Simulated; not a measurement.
```xyz
17
Lattice="0.0000 4.0170 4.0170 4.0170 0.0000 4.0170 4.0170 4.0170 0.0000" Properties=species:S:1:pos:R:3 pbc="T T T"
Mg    4.0180    4.0150    8.0280
O     2.0257    2.0227    1.9864
Mg    6.0257    6.0226    8.0281
O     4.0009    3.9979    1.9865
Mg    5.8955    4.1452    2.1338
O     4.0828    1.9410    3.9471
Mg    4.0182    6.0223    6.0208
O     6.0430    3.9975    4.0284
Mg    4.1486    5.8921    2.1341
O     1.9442    4.0795    3.9474
Mg    6.0253    4.0153    6.0210
O     4.0004    6.0400    4.0284
Mg    5.8933    5.8904    3.8793
O     4.0809    4.0781    6.0838
Mg    4.1495    4.1465    3.8800
O     5.9621    5.9592    6.0843
Cu    3.0130    3.0091    5.0127
```

Computed without spin polarisation; PAW files of the earlier set (soft_1).

Computed with an electronic-structure code, DFT PBE, scalar-relativistic, plane waves, PAW.

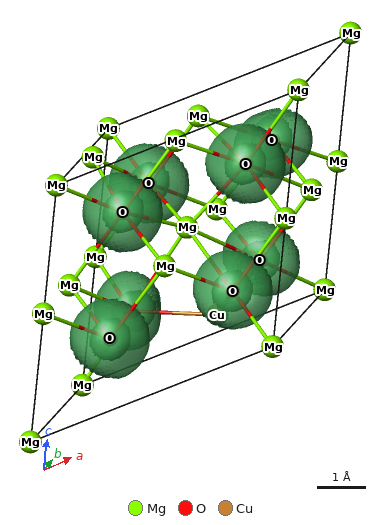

Mg8CuO8 (cell charge +1, with a compensating background) (cell with a defect). Isosurface of the electron localisation function at 0.75 (green), seen slightly off an axis. Core shells and regions of very low density are left out. Sticks mark near contacts.

Identify the bonds, lone pairs and shells in this picture.

The surface consists of eight regions wrapped around O (the valence shell of each), counted in one cell of 17 atoms. Any copies at cell faces, edges or corners count once. Profiles from the grid: Cu–O (1.85 Å): the ELF peaks at about 0.80 in the valence shell of O, 0.6 Å from its nucleus, and is about 0.20 at the midpoint (no shared electron pair shows on this line). Mg–O (1.90 Å): the ELF peaks at about 0.80 in the valence shell of O, 0.6 Å from its nucleus, and is about 0.35 at the midpoint: a closed-shell, largely ionic contact.

Time and hardware: the PBE relaxation behind this (17 atoms in its input) took 38 s (wall time) on one thread of Arm Neoverse V2, with a peak memory of 0.43 GiB. The command was `dft run input.yaml --threads 1 --pin off --max-ram 3072MiB --backend cpu --events-out ev --progress --plain --runs-dir out`. The host was shared with other jobs. The program was a development build.
